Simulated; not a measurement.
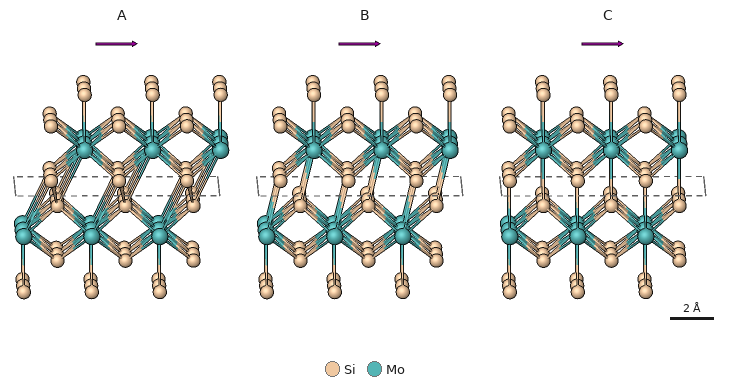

A scan of crystalline Si2Mo (I4/mmm): the crystal above a cut along the (0 0 1) plane of the conventional cell (between a plane of Si below and one of Si above, 1.34 Å apart) is slid rigidly by fractions of an in-plane lattice vector 3.22 Å long (a generalised stacking fault). One cut stands in each cell, which starts 15.7 Å high; nothing is relaxed, and the dashed outline marks the cut, the arrow on top the direction of slip. Style: ball-and-stick. Shown: the layers on both sides of the cut, from the side, nearly along the cut plane.

Method: DFT PBE, scalar-relativistic, plane waves, PAW. Set-up: plane-wave cutoff 420 eV; k-point mesh 14 × 14 × 3; occupations gaussian; smearing width 0.15 eV; no spin polarisation. Energies (free energies at the smearing named) are counted from the relaxed crystal.

Order these geometries by energy, lowest first.

Lowest first: C (the slip 0.00, 0 mJ/m²), B (the slip 0.20, 1507 mJ/m²), A (the slip 0.40, 4378 mJ/m²). Over the whole scan: the curve starts and ends at zero, since a full lattice vector restores the crystal. Its highest computed point is 4947 mJ/m² at slip 0.50, which the unstable stacking-fault energy of this rigid path equals or slightly exceeds. No local minimum shows among the points, so there is no metastable fault on this line. The path is symmetric about half-way. Relaxation across the fault would lower the values.

Cost: 6 of the runs behind this (PBE single point; inputs of 12 atoms) took 11 to 63 s of wall time each (median 44 s), on 2 threads of virtual AMD Turin (Zen 5). Launch command: `dft run input.yaml --threads 2 --pin off --max-ram 5120MiB --backend cpu --events-out ev --progress --plain --runs-dir out`. The hosts were shared, and the program was a development build.
